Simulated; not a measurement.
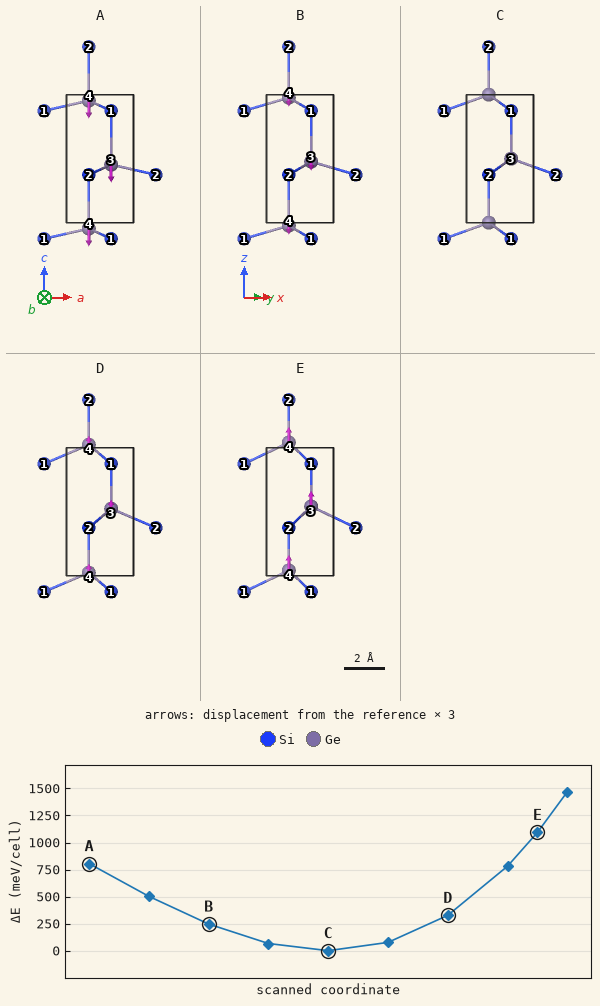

Frames of a one-coordinate scan of solid SiGe (P6_3mc). Style: ball-and-stick. Shown: the cell of the calculation, along the b axis. Purple arrows: displacements from the reference.

The calculation used DFT r2SCAN, scalar-relativistic, plane waves, PAW. (plane-wave cutoff 500 eV; k-point mesh 12 × 12 × 4; occupations gaussian; smearing width 0.05 eV; no spin polarisation). Energies (free energies at the smearing named) are counted from the relaxed crystal.

What is being scanned?

Answer. The whole Ge sublattice is shifted rigidly, along Cartesian [0 0 1], all else fixed. In the frames the displacement is −0.30 Å (A), −0.15 Å (B), 0.00 Å (C), 0.15 Å (D), 0.2625 Å (E). The lowest computed point lies at the displacement 0.00 Å (0 meV/cell). At the ends of the scan the energy is 805 meV/cell (−0.30 Å) and 1469 meV/cell (0.30 Å). The curvature at zero is about 25 eV/Å² per cell. The well is lopsided: at ±0.3000 Å the energy is 1.8 times higher on the positive side. At the highest point the shortest interatomic distance is 2.11 Å, against 2.40 Å in the reference. The distortion keeps the space group P6_3mc. The band gap on the mesh, 0.66 eV in the reference, closes at −0.30 Å, −0.225 Å, −0.15 Å, 0.225 Å, 0.2625 Å, 0.30 Å.

Time and hardware: 10 of the runs behind this (r2SCAN single point; inputs of 4 atoms) took 29 to 44 s of wall time each (median 31 s), on one thread of Intel Xeon at 2.5 GHz (Skylake/Cascade Lake). Launch command: `dft run input.yaml --threads 1 --pin off --max-ram 2560MiB --backend cpu --events-out ev --progress --plain --runs-dir out`. The hosts were shared, and the program was a development build.
